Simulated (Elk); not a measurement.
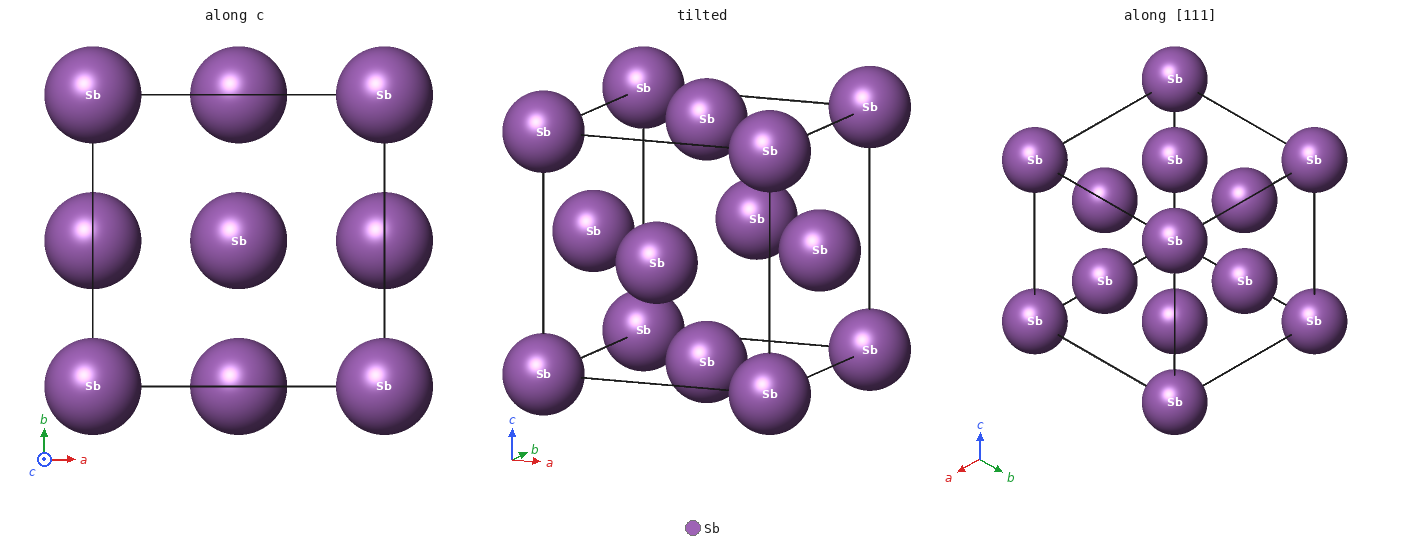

The figure gives a spheres-only picture of the atoms, viewed along the c axis, slightly off an axis and along [111]. The outline marks the conventional unit cell. Cell: a = 4.610 Å, b = 4.610 Å, c = 4.610 Å, α = 90.00°, β = 90.00°, γ = 90.00°.

Summary of the structure:

The element is antimony. The atoms follow space group Fm-3m (No. 225); the Bravais lattice is face-centred cubic. This arrangement goes by the name face-centred cubic (Cu type). The cell holds four atoms. About every Sb there are twelve Sb in a cuboctahedral arrangement at about 3.3 Å.

Its origin is a structure as deposited in the Crystallography Open Database. Earlier steps of the study may have refined or changed the cell and positions. It was the input of a calculation with Elk.

The Elk run behind this took 14 s (wall time) on one thread (processor not recorded).
